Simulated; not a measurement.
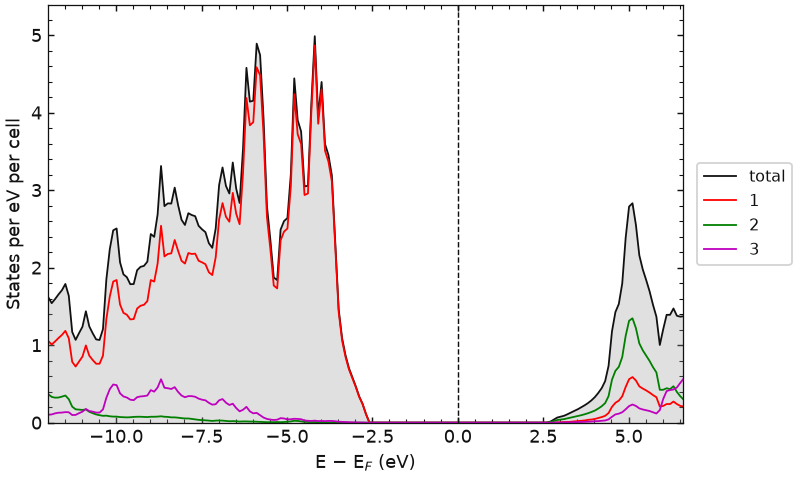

Density of states. Energies are counted from the Fermi level. The partial curves are projected on Löwdin-orthogonalised atomic shells.

Calculation on rutile-type SiO2, space group P4_2/mnm, 6 atoms in the cell; a = 4.233 Å, c = 2.693 Å (tetragonal axes).

BLYP, built-in PAW, no spin polarisation, no spin-orbit coupling, 6×6×10 k mesh in the self-consistent step, 420 eV cutoff, Fermi-Dirac smearing of 0.05 eV.

Assign each number in the legend. The candidates: O p, Si p, Si s.

1 is O p; 2 is Si s; 3 is Si p.

Is there a gap at the Fermi level, and how wide?

There is a gap; over the k points computed it is 5.18 eV.

The density of states comes from the program's own step for it, whose mesh and broadening can differ from those of the self-consistent step. The PAW data sets were made with another functional. LDA, GGA and most meta-GGA functionals understate gaps. The cell is at 5 GPa in this functional. The usual form of SiO2 is α-quartz.

Timing: the run behind this (6 atoms in its input) took 7.9 s of wall time on 2 threads of Intel Xeon Platinum 8488C (Sapphire Rapids), with a peak memory of 0.41 GiB. The host was shared with other jobs. The program was a development build.
